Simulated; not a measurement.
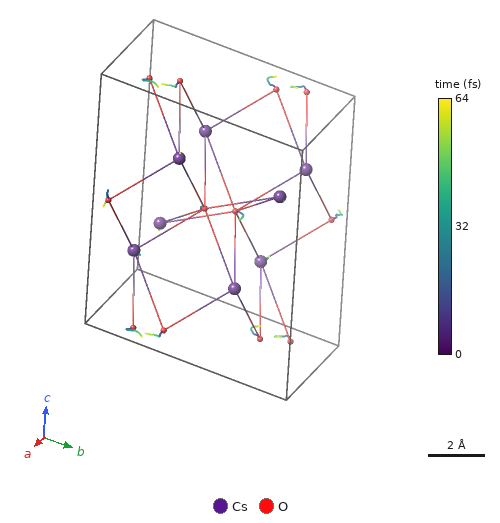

A Born-Oppenheimer molecular dynamics run of a 16-atom cell of CsO (set up in Immm), of which 64 fs are on record. Lines trace each atom's path, coloured by time; spheres stand at the starting positions. Seen slightly off an axis in the simulation cell.

All numbers below come from an electronic-structure code, DFT PBEsol, scalar-relativistic, plane waves, PAW. Settings: plane-wave cutoff 420 eV; k-point mesh 2 × 2 × 2; Fermi-Dirac smearing 0.224 eV; volume 1.1 times that of the reference cell; Langevin thermostat (NVT); set temperature 2600 K; time step 2 fs; friction 0.05 per fs.

The input:
```yaml
crystal:
  lattice:
    - [4.461514659, -6.6375611424, 0.0]
    - [4.461514659, 6.6375611424, 0.0]
    - [-4.461514659, 0.0, 7.7596496279]
  atoms:
    - { symbol: Cs, position: [0.125, 0.125, 0.25] }
    - { symbol: Cs, position: [0.875, 0.375, 0.75] }
    - { symbol: Cs, position: [0.625, 0.625, 0.25] }
    - { symbol: Cs, position: [0.375, 0.875, 0.75] }
    - { symbol: Cs, position: [0.375, 0.375, 0.75] }
    - { symbol: Cs, position: [0.125, 0.625, 0.25] }
    - { symbol: Cs, position: [0.875, 0.875, 0.75] }
    - { symbol: Cs, position: [0.625, 0.125, 0.25] }
    - { symbol: O, position: [0.69, 0.31, 0.0] }
    - { symbol: O, position: [0.44, 0.56, 0.5] }
    - { symbol: O, position: [0.19, 0.81, 0.0] }
    - { symbol: O, position: [0.94, 0.06, 0.5] }
    - { symbol: O, position: [0.81, 0.19, 0.0] }
    - { symbol: O, position: [0.56, 0.44, 0.5] }
    - { symbol: O, position: [0.31, 0.69, 0.0] }
    - { symbol: O, position: [0.06, 0.94, 0.5] }
basis:
  ecutwfc: 420
kpoints:
  mp_grid: { grid: [2, 2, 2], shift: [0.5, 0.5, 0.5] }
hamiltonian:
  xc: pbesol
scf:
  occupations: { method: fermi_dirac, width: 0.2241 }
  lower_state_search: "off"
  convergence: { dr2_threshold: 1.0e-07 }
output:
  forces: true
  stress: true
md:
  timestep: 2.0
  n_steps: 40
  ensemble: nvt_langevin
  temperature: 2600.0
  initial_velocities: maxwell_boltzmann
  seed: 83647
  friction: 0.05
```

Run as
```bash
dft run input.yaml --threads 4 --pin off --max-ram 5120MiB --backend cpu --events-out ev --progress --plain --runs-dir out
```

**What do the traces tell about the motion?**

In the second half of the run the atoms are, in the root-mean-square, this far from where they began (common drift taken out): O 0.61 Å, Cs 0.22 Å. The run lasts only 64 fs, too short to tell vibration from diffusion. The run was cut off by its time limit after 32 steps.

Cost: the PBEsol dynamics run behind this (16 atoms in its input) was stopped at its time limit after 2.6 min of wall time on 4 threads of Intel Xeon Platinum 8488C (Sapphire Rapids), with a peak memory of 1.1 GiB. The host was shared, and the program was a development build.
